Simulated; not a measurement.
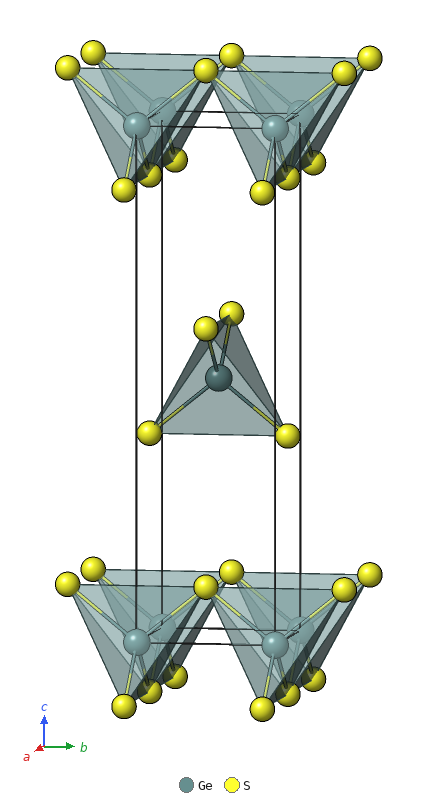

This polyhedral model is shown slightly off an axis. The frame is the conventional unit cell; atoms at its boundary are shown with their periodic copies. Some neighbours outside the box are added.

GeS₂, space group P4_2/nmc (No. 137), a = 3.516 Å, b = 3.516 Å, c = 12.987 Å, α = 90.00°, β = 90.00°, γ = 90.00°. Starting structure: a structure listed in the Materials Project. Earlier steps of the study may have refined or changed the cell and positions. A calculation with the program used it as input.

This one geometry was computed with an electronic-structure code (DFT, plane waves, PAW) at three levels of theory: HSE06, r2SCAN and PBE.

Question: Which level gives the highest pressure at this volume, and what does that say about its equilibrium volume?

Answer: Highest: PBE (0.0 GPa), which points to the largest equilibrium volume. Lowest, with the smallest volume: HSE06 (-2.2 GPa) and r2SCAN (-2.1 GPa). Levels within 0.5 GPa of each other can't be told apart.

Question: How does the band gap change with the level of theory?

Answer: PBE: a gap of 1.08 eV, indirect; r2SCAN: a gap of 1.45 eV, indirect; HSE06: a gap of 2.20 eV, indirect.

Question: Collect the results in a table.

Answer:
| level | cutoff (eV) | k-mesh of the run's cell | gap (eV) | pressure (GPa) |
| --- | --- | --- | --- | --- |
| HSE06 | 420 | 6×6×2 | 2.20 | -2.2 |
| r2SCAN | 500 | 8×8×2 | 1.45 | -2.1 |
| PBE | 420 | 8×8×2 | 1.08 | 0.0 |

Gaps are taken on the k-mesh, the band path or extra points of each run.

Wall-clock times with 6 atoms in the input: PBE single point, 97 s; r2SCAN single point, 2.3 min; HSE06 single point, 25 min. They ran on one thread of Intel Xeon at 2.7 GHz. Launch command: `dft run input.yaml --threads 1 --pin off --max-ram 2560MiB --backend cpu --events-out ev --progress --plain --runs-dir out`. This isn't a like-for-like benchmark. The hosts were shared, so the times are rough. The program was a development build.
